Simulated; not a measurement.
## Single-point calculation, with input and output: WSi2 (part 2 of 2)

Continued. System: WSi2 (slab, 24 atoms in the cell). Method: DFT r2SCAN, scalar-relativistic, plane waves, PAW, no spin polarisation; cutoff 500 eV, 8×6×1 k-mesh, Gaussian smearing of 0.1 eV. The structure derives from an entry of the Crystallography Open Database. It belongs to a series of runs on one base structure; here: (2 1 1) slab cut from the bulk.

Geometry of the input (Å; fractional positions):
```
4.5149  0.0000  0.0000
1.0888  6.3106  0.0000
0.0000  0.0000  25.8328
Si 0.0993  0.6140  0.2903
W  0.6459  0.4197  0.3086
Si 0.1924  0.2253  0.3269
Si 0.7451  0.0336  0.3450
W  0.2917  0.8393  0.3633
Si 0.8383  0.6450  0.3816
Si 0.3910  0.4533  0.3997
W  0.9376  0.2590  0.4180
Si 0.4842  0.0646  0.4363
Si 0.0368  0.8729  0.4544
W  0.5834  0.6786  0.4727
Si 0.1300  0.4843  0.4910
Si 0.6827  0.2926  0.5090
W  0.2293  0.0983  0.5273
Si 0.7759  0.9039  0.5456
Si 0.3285  0.7122  0.5637
W  0.8751  0.5179  0.5820
Si 0.4217  0.3236  0.6003
Si 0.9744  0.1319  0.6184
W  0.5210  0.9376  0.6367
Si 0.0676  0.7432  0.6550
Si 0.6202  0.5515  0.6731
W  0.1668  0.3572  0.6914
Si 0.7134  0.1629  0.7097
```

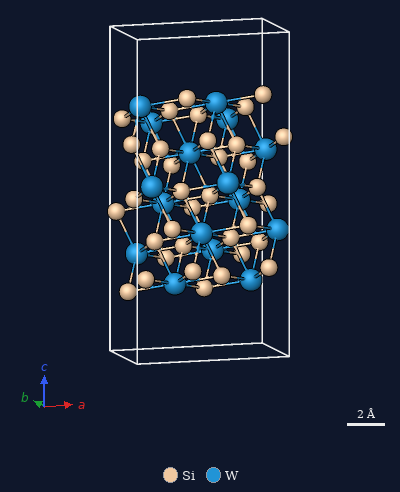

Figure 1. The input geometry (ball-and-stick view of the 2 × 1 repeat of the cell, with the vacuum cut short, seen slightly off an axis). An atom can appear more than once, as a periodic image.

### Output, continued
```
--- Forces (eV/Å), atoms counted from 1 ---
  atom   1  Si    -0.26691018    -0.75831448     0.41360015
  atom   2  W      0.79740727     0.61665017     2.04538287
  atom   3  Si    -0.20222460     0.11965089    -0.28479211
  atom   4  Si     0.25814998     0.49857386    -0.41361937
  atom   5  W     -0.32225413    -0.15745590     0.49628732
  atom   6  Si    -0.09251974    -0.20221302    -1.25790294
  atom   7  Si    -0.05228846    -0.21893322    -0.68851746
  atom   8  W     -0.09408316    -0.02952562     0.52514367
  atom   9  Si     0.02827401     0.09733014    -0.26895848
  atom  10  Si     0.08226837     0.03535785    -0.42123170
  atom  11  W     -0.08713035     0.05365387    -0.05807740
  atom  12  Si     0.05066789     0.00573964     0.01245605
  atom  13  Si    -0.05066768    -0.00573958    -0.01245701
  atom  14  W      0.08712950    -0.05365495     0.05807745
  atom  15  Si    -0.08226858    -0.03535789     0.42123266
  atom  16  Si    -0.02827419    -0.09733012     0.26895863
  atom  17  W      0.09408473     0.02952949    -0.52514144
  atom  18  Si     0.05228913     0.21893271     0.68851754
  atom  19  Si     0.09251804     0.20221201     1.25790264
  atom  20  W      0.32225437     0.15745587    -0.49628734
  atom  21  Si    -0.25815024    -0.49857169     0.41361829
  atom  22  Si     0.20222456    -0.11964801     0.28478994
  atom  23  W     -0.79740772    -0.61665113    -2.04538191
  atom  24  Si     0.26690952     0.75831153    -0.41360130
  max |Σ_I F_I| component: 2.44e-6 eV/Å
--- Stress (GPa, compression-positive) ---
       -2.172222       0.160912      -0.419758
        0.160912      -2.808461       0.039525
       -0.419758       0.039526      -2.472436
  P = ⅓ Tr σ = -2.4844 GPa (-24.844 kbar)
--- Band table (eV; the first three rows and the last of 26) ---
  k-point 0: bands = ["-70.7549", "-70.7549", "-70.7514", "-70.7468", "-70.6766", "-70.6764", "-70.6292", "-70.6292", "-34.6092", "-34.6065", "-34.5987", "-34.5482", "-34.5377", "-34.5101", "-34.4507", "-34.4256", "-34.4112", "-34.4071", "-34.4009", "-34.4004", "-34.3704", "-34.3644", "-34.3402", "-34.3324", "-34.3291", "-34.3275", "-34.2881", "-34.2878", "-34.2810", "-34.2808", "-34.2612", "-34.2611", "-9.5354", "-8.5543", "-7.2342", "-5.8030", "-5.7609", "-5.7288", "-4.9896", "-4.8720", "-4.2783", "-4.0163", "-3.9872", "-3.6248", "-2.9645", "-2.0146", "-1.9587", "-1.3244", "-1.2763", "-1.0860", "-1.0757", "-0.8548", "-0.3955", "-0.2239", "-0.1041", "0.2852", "0.3561", "0.6858", "0.6966", "0.8488", "1.0647", "1.2893", "1.4224", "1.4235", "1.4797", "1.6435", "1.7433", "1.8854", "1.9428", "2.2416", "2.2561", "2.3787", "2.3942", "2.4667", "2.5027", "2.5838", "2.6653", "2.8676", "2.8948", "3.1567", "3.2460", "3.5046", "3.5448", "3.6188", "3.8144", "4.3337", "4.3910", "4.5454", "5.2087", "5.2605", "5.3640", "5.8655", "6.0340", "6.3836", "6.3987", "6.7527", "6.8212", "7.3342", "7.4041", "7.5622", "7.8017", "7.8176", "7.8643", "7.9213", "8.0933", "8.2616", "8.5893", "8.5994", "8.7838", "8.8597", "8.9090", "9.0576"]
  k-point 1: bands = ["-70.7549", "-70.7549", "-70.7513", "-70.7469", "-70.6766", "-70.6764", "-70.6292", "-70.6292", "-34.6096", "-34.6068", "-34.5944", "-34.5502", "-34.5371", "-34.5097", "-34.4507", "-34.4268", "-34.4125", "-34.4107", "-34.4009", "-34.3990", "-34.3686", "-34.3657", "-34.3399", "-34.3326", "-34.3294", "-34.3275", "-34.2877", "-34.2868", "-34.2813", "-34.2812", "-34.2606", "-34.2605", "-9.4126", "-8.4386", "-7.1387", "-6.7545", "-5.9904", "-5.5832", "-4.9628", "-4.7324", "-4.3530", "-3.8662", "-3.7301", "-3.2690", "-2.8417", "-2.1489", "-1.8011", "-1.4490", "-1.1785", "-1.0740", "-0.8490", "-0.7371", "-0.4424", "-0.2071", "-0.0334", "0.1784", "0.2448", "0.3152", "0.5802", "0.8061", "0.9428", "1.0316", "1.2411", "1.3982", "1.5915", "1.7631", "1.9512", "2.0638", "2.1337", "2.1855", "2.2226", "2.2954", "2.3472", "2.4335", "2.4902", "2.5612", "2.6389", "2.8595", "2.9386", "3.2011", "3.3098", "3.3661", "3.5348", "3.6081", "3.7844", "4.1821", "4.5162", "4.6722", "5.0457", "5.2149", "5.2814", "5.9417", "6.0631", "6.5325", "6.7338", "6.8391", "6.9920", "7.3457", "7.3894", "7.6034", "7.7023", "7.7392", "7.9251", "8.0629", "8.1054", "8.2300", "8.4777", "8.5631", "8.8779", "8.9833", "9.0628", "9.0860"]
  k-point 2: bands = ["-70.7549", "-70.7549", "-70.7512", "-70.7470", "-70.6766", "-70.6764", "-70.6292", "-70.6292", "-34.6108", "-34.6061", "-34.5862", "-34.5536", "-34.5340", "-34.5130", "-34.4515", "-34.4281", "-34.4135", "-34.4116", "-34.4029", "-34.4006", "-34.3690", "-34.3655", "-34.3385", "-34.3334", "-34.3300", "-34.3276", "-34.2868", "-34.2855", "-34.2818", "-34.2816", "-34.2596", "-34.2595", "-9.0501", "-8.0982", "-7.6907", "-6.8372", "-6.7946", "-5.6547", "-5.4402", "-4.8183", "-3.9205", "-3.5197", "-3.0469", "-2.9218", "-2.5412", "-2.1890", "-1.7252", "-1.4687", "-1.2954", "-0.9448", "-0.8430", "-0.6750", "-0.3980", "-0.3019", "-0.2696", "0.0073", "0.1805", "0.2970", "0.4954", "0.6890", "0.9206", "1.0397", "1.2149", "1.4064", "1.4741", "1.6678", "1.8968", "1.9982", "2.1577", "2.2278", "2.2717", "2.2994", "2.3443", "2.4561", "2.4860", "2.5694", "2.5871", "2.6330", "2.9797", "3.0077", "3.3564", "3.4730", "3.4805", "3.6217", "3.9393", "4.1473", "4.4653", "4.6670", "4.6934", "5.1968", "5.2376", "6.0803", "6.1137", "6.8859", "7.0086", "7.1703", "7.3307", "7.3459", "7.5848", "7.7017", "7.7344", "7.8936", "7.9232", "8.0279", "8.1400", "8.2498", "8.4123", "8.6358", "8.7249", "8.9250", "8.9971", "9.1651"]
  k-point 25: bands = ["-70.7549", "-70.7549", "-70.7513", "-70.7468", "-70.6766", "-70.6764", "-70.6292", "-70.6292", "-34.6089", "-34.6060", "-34.5988", "-34.5488", "-34.5376", "-34.5097", "-34.4506", "-34.4264", "-34.4238", "-34.4083", "-34.4019", "-34.4011", "-34.3707", "-34.3647", "-34.3409", "-34.3380", "-34.3333", "-34.3286", "-34.2898", "-34.2897", "-34.2863", "-34.2859", "-34.2635", "-34.2634", "-7.2423", "-6.7069", "-6.1965", "-6.1835", "-6.1625", "-5.8056", "-5.4188", "-5.3625", "-5.0576", "-4.8146", "-4.4170", "-3.9939", "-3.7790", "-3.0567", "-2.9489", "-2.6502", "-1.5603", "-1.4505", "-0.7142", "-0.6207", "-0.4707", "-0.4621", "-0.1451", "0.1529", "0.2083", "0.4264", "0.7916", "1.0258", "1.1198", "1.1402", "1.3361", "1.4311", "1.8047", "1.8999", "1.9562", "2.0841", "2.1283", "2.1552", "2.3761", "2.4505", "2.6451", "2.6709", "2.8236", "2.8994", "3.0074", "3.0426", "3.2412", "3.3169", "3.7810", "3.9713", "4.0150", "4.0985", "4.3227", "4.3594", "4.5269", "4.5580", "4.7115", "5.0546", "5.3246", "5.4225", "5.7453", "5.8266", "6.1610", "6.3102", "6.4271", "6.5842", "6.8943", "7.0050", "7.1188", "7.5711", "7.5878", "7.7733", "7.9539", "8.0642", "8.1283", "8.3145", "8.3667", "8.4256", "8.5375", "8.6393"]
```

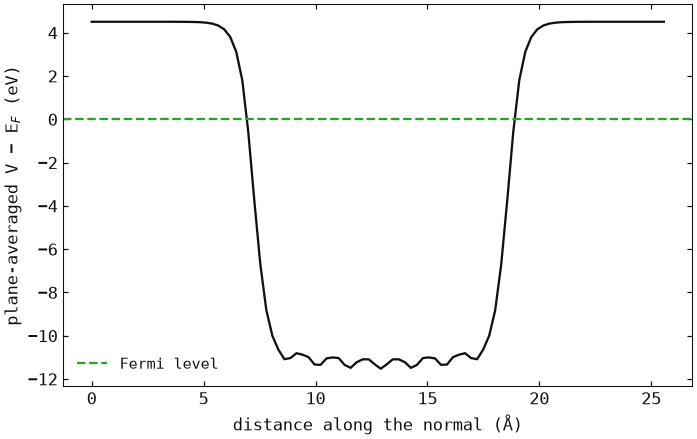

Figure 2. Plane average of the electrostatic potential energy of an electron across the cell, from the Fermi level. The vacuum level lies 4.51 eV above the Fermi level.

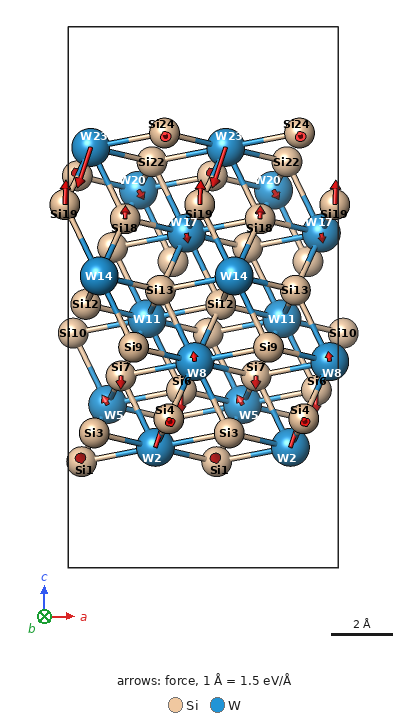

Figure 3. Forces on the atoms as red arrows (ball-and-stick view of the 2 × 1 repeat of the cell, with the vacuum cut short, along the b axis; atoms are numbered from 1 in the order of the input); the smallest are left out. The largest act on W2, W23 (2.28 eV/Å); Si6, Si19 (1.28 eV/Å); Si1, Si24 (0.90 eV/Å); Si7, Si18 (0.72 eV/Å), among others. The geometry is not a stationary point of this energy.

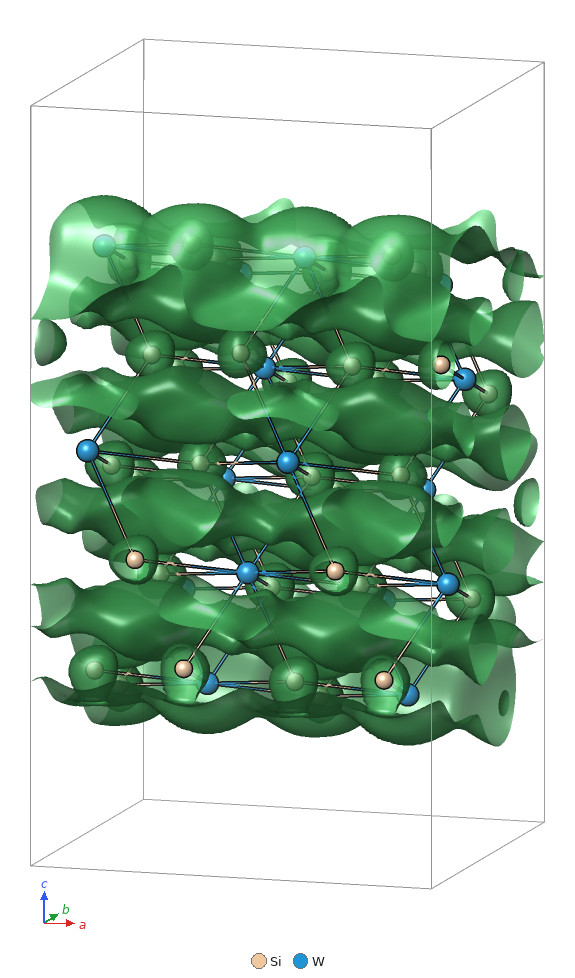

Figure 4. Isosurface of the valence charge density (pseudo) at 0.3 e/Å³ (green), seen slightly off an axis. Sticks mark near contacts. At this value the density is joined into sheets; it holds about 85 % of the electrons treated as valence (semicore included). On the grid the lowest density along these lines, outside the cores, is 0.42 e/Å³ (Si–W, 2.61 Å). Core electrons are frozen (PAW), so the fields are smoothed inside the atomic spheres.

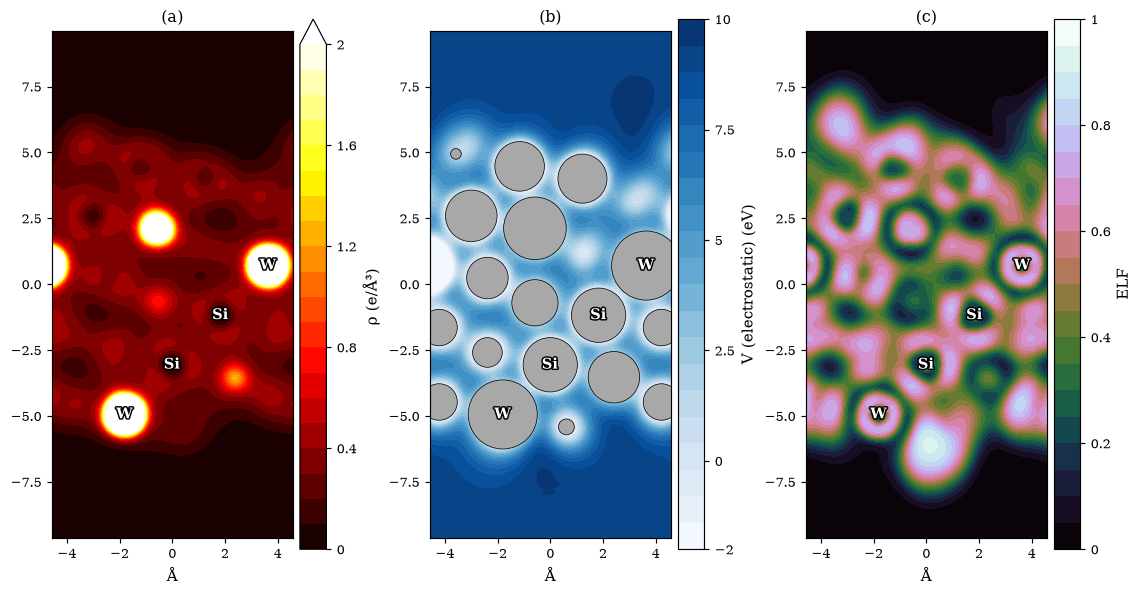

Figure 5. (a) valence pseudo-density; (b) electrostatic potential (local pseudopotential plus Hartree) felt by an electron; (c) electron localisation function on the (11̄0) plane of the calculation cell, a cut from vacuum to vacuum. Grey discs, where drawn, cover atomic cores. Atoms in the plane: W and Si. Si–W (2.61 Å): ρ is about 0.45 e/Å³ halfway; the ELF is about 0.50 at the midpoint. The density dies away to nearly zero in the vacuum. The strong features right at W lie inside the PAW spheres (semicore, d or f shells) and say nothing about bonding.

Timing: the r2SCAN single point behind this (24 atoms in its input) took 2.3 min (wall time) on 4 threads of AMD EPYC 7R43 (Zen 3), with a peak memory of 4.4 GiB. The command was `dft run input.yaml --threads 4 --pin off --max-ram 10240MiB --backend cpu --events-out ev --progress --plain --runs-dir out`. The host was shared, and the program was a development build.
